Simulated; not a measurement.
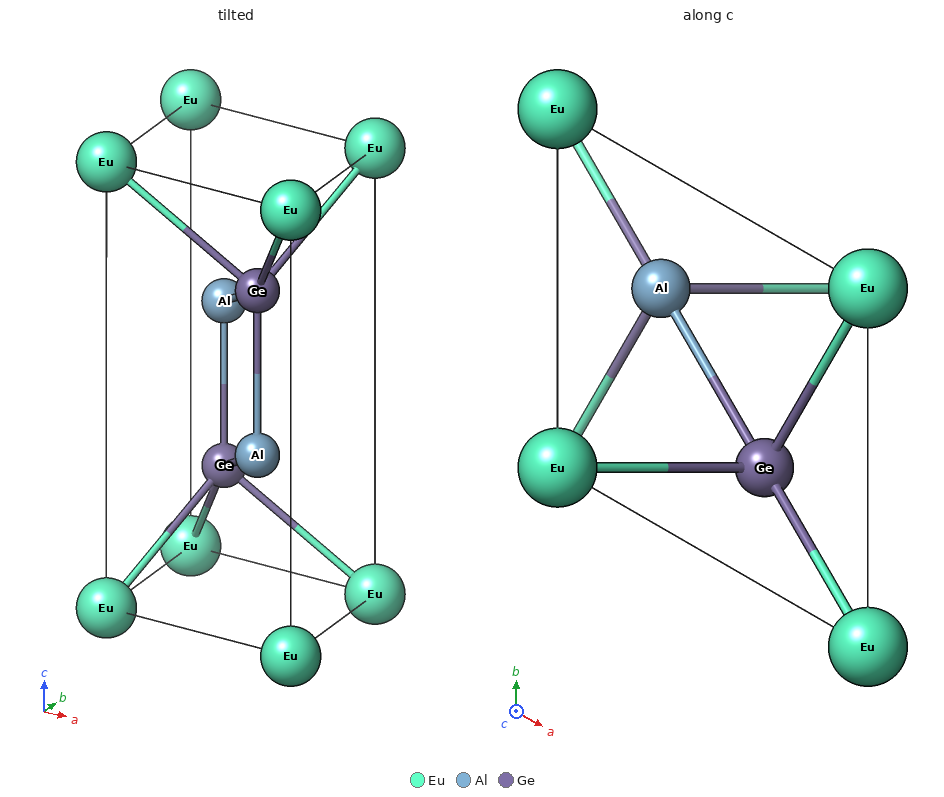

Structure drawing (ball-and-stick), viewed slightly off an axis and along the c axis. The frame is the conventional unit cell; atoms at its boundary are shown with their periodic copies.

EuAl2Ge2, CaAl₂Si₂ type, space group P-3m1 (No. 164), a = 4.258 Å, b = 4.258 Å, c = 7.118 Å, α = 90.00°, β = 90.00°, γ = 120.00°. Source of the structure: a measured structure from the Crystallography Open Database. Earlier steps of the study, as a rule a relaxation of our own, may have changed the cell and positions, so they can lie some per cent off the listed ones. An electronic-structure calculation with the program was run on it.

This one geometry was computed with an electronic-structure code (DFT, plane waves, PAW) at four levels of theory: r2SCAN, PBE with spin-orbit coupling, LDA and PBEsol.

> Which level gives the highest pressure at this volume, and what does that say about its equilibrium volume?

Highest: PBE with spin-orbit coupling (-0.1 GPa), which points to the largest equilibrium volume. Lowest, with the smallest volume: LDA (-4.4 GPa). Levels within 0.5 GPa of each other can't be told apart.

> How does the band gap change with the level of theory?

All levels give a metal.

> Collect the results in a table.

| level | cutoff (eV) | k-mesh of the run's cell | gap (eV) | pressure (GPa) | absolute moment (μB/atom) |
| --- | --- | --- | --- | --- | --- |
| r2SCAN | 500 | 8×8×4 | metal | -1.0 | 1.44 |
| PBE with spin-orbit coupling | 420 | 8×8×4 | metal | -0.1 | 1.40 |
| LDA | 420 | 8×8×4 | metal | -4.4 | 1.41 |
| PBEsol | 420 | 8×8×4 | metal | -2.5 | 1.41 |

Gaps are taken on the k-mesh or band path of each run.

Wall time of the runs with 5 atoms in the input: PBEsol single point, 5.1 s; LDA single point, 5.6 s; r2SCAN single point, 25 s; PBE single point with spin-orbit coupling, 72 s. They ran on 4 threads of Arm Neoverse V2. Launch command: `dft run input.yaml --threads 4 --pin off --max-ram 7168MiB --backend cpu --events-out ev --progress --plain --runs-dir out`. The times give a sense of scale, and aren't a controlled comparison. The hosts were shared with other jobs. The program was a development build.
